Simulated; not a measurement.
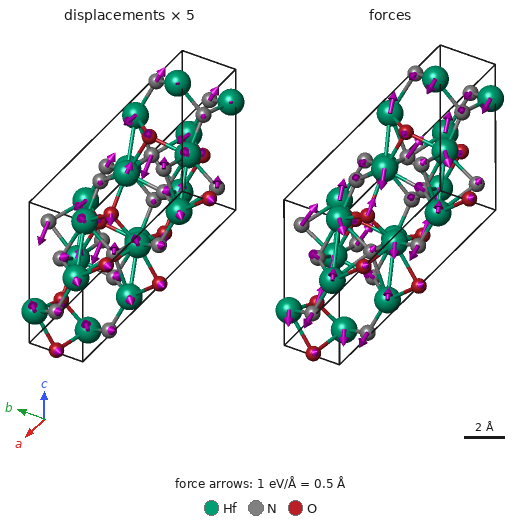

Left: crystalline Hf2N2O (set up in Cm) in its unrelaxed database cell, with purple arrows for the displacements applied to it (without the part that the change of the cell carries along). Right: the displaced structure with the computed forces. Besides, the cell is strained by +3.8 % roughly along c, +3.4 % along b, +2.1 % along a (volume +9.5 %). The picture is a ball-and-stick view of the conventional cell (2 times the calculation's cell), seen from a free direction. Lengths and directions refer to the drawn axes.

Theory: DFT PBEsol, scalar-relativistic, plane waves, PAW. Settings: plane-wave cutoff 420 eV; k-point mesh 8 × 8 × 4; occupations gaussian; smearing width 0.02 eV; no spin polarisation.

**Describe the distortion and the response.**

Atoms are displaced by up to 0.27 Å (root mean square over those that move 0.15 Å) relative to the cell. No relaxation follows. It costs 195 meV per atom. The pressure goes from −5.1 to −16.6 GPa. The principal stresses (compression positive) are −10.8 GPa along a, −16.2 GPa along b, −22.9 GPa roughly along c. The largest force is 3.1 eV/Å, on an N atom. The forces point partly back along the displacements (cosine −0.63). The gap on the k-mesh: 1.81 eV before, 1.27 eV after. Near-neighbour distances before and after: Hf–N 2.128 → 2.099 to 2.555 Å, Hf–Hf 3.025 → 3.345 Å, Hf–O 2.197 → 2.256 to 2.516 Å, Hf–N 2.060 → 2.158 to 2.365 Å. The space group stays Cm (No. 8).

Of two timed runs behind this (PBEsol single point; inputs of 15 atoms), the shorter took 88 s of wall time and the longer 93 s, on 4 threads of Arm Neoverse V1. Launch command: `dft run input.yaml --threads 4 --pin off --max-ram 7168MiB --backend cpu --events-out ev --progress --plain --runs-dir out`. The hosts were shared with other jobs. The program was a development build.
